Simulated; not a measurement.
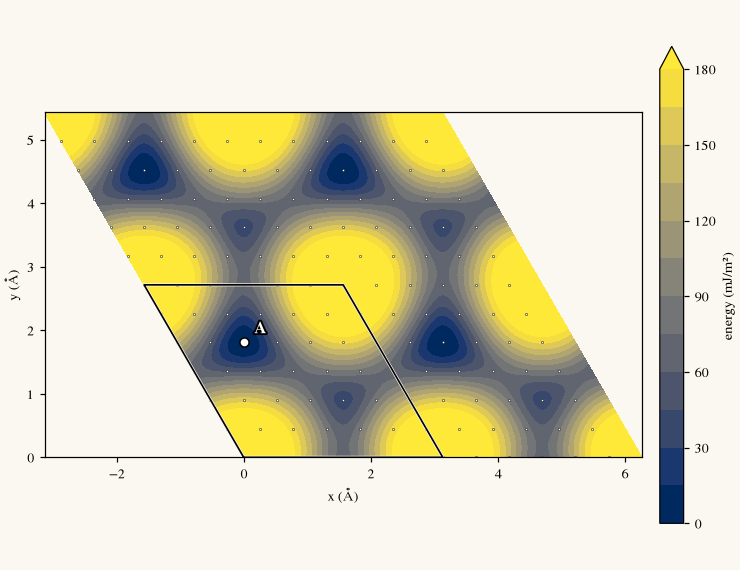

A bilayer of two MoS₂ sheets (1T type) (6 atoms in the cell). 
- The upper layer of a bilayer is slid over the lower one; relaxed at each slide: the heights of all atoms; the origin of the map has S4 above S3.
- Places are given modulo a cell vector. The map is drawn in real space over the plane of the slide.
- Grid: 6 × 6 points; 10 points were computed and 26 follow by symmetry.
- Energies are in mJ/m², from the lowest grid point.
- Computed with DFT PBE+D3(BJ), scalar-relativistic, plane waves, PAW. Settings: cutoff 420 eV, k-mesh 12×12×1, gaussian smearing 0.1 eV, no spin polarisation.

In the figure: filled contours, dots at the grid points, the outline of one cell of the 2 × 2 shown, one colour for all values above the top of the scale, the point A. Between grid points the surface is interpolated.

**Find the lowest pass out of the well at A.**

The easiest path leads from the well at (2/6, 4/6) of the cell vectors to the well at (4/6, 2/6) of the cell vectors, about 40 mJ/m² higher. Its highest point lies about 71 mJ/m² above the bottom of the first well on the interpolated surface, at about (0.53, 0.07) of the cell vectors. Seen from the upper well the barrier is about 32 mJ/m². This is the barrier on the constrained surface; relaxing the other coordinates would change it.

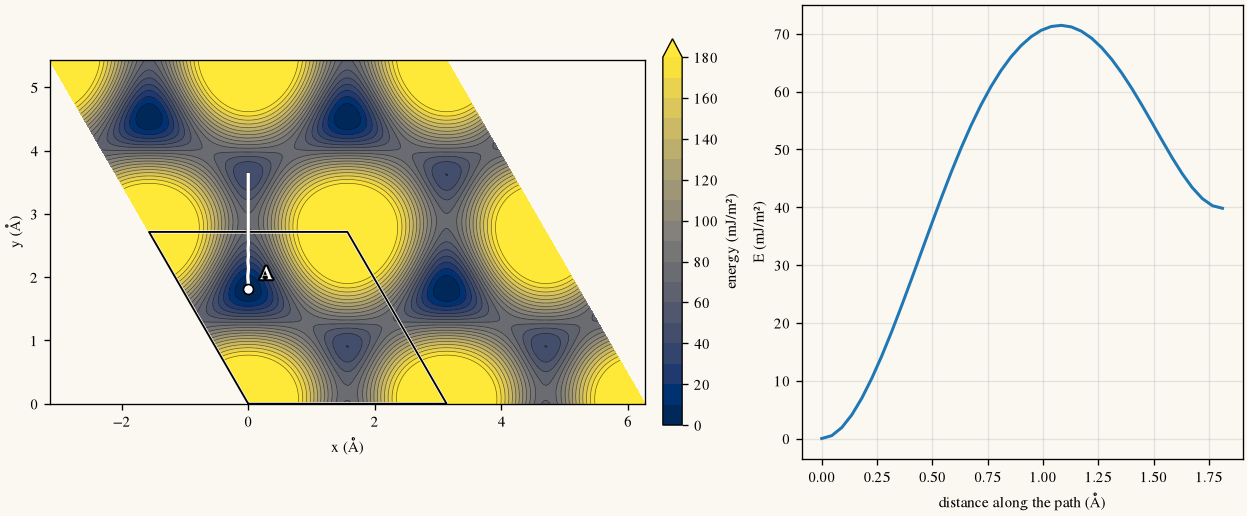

In the figure: filled contours, a line along the lowest path, the outline of one cell of the 2 × 2 shown, one colour for all values above the top of the scale, the energy along the path at the right. Between grid points the surface is interpolated.

PAW datasets: the set soft_1.

Cost: the run behind this (6 atoms in its input) took 9.1 min of wall time on one thread of AMD EPYC 9R45 (Zen 5). Command: `dft run input.yaml --threads 1 --pin off --max-ram 3072MiB --backend cpu --events-out ev --progress --plain --runs-dir out`. The host was shared, so the time is rough. The program was a development build.
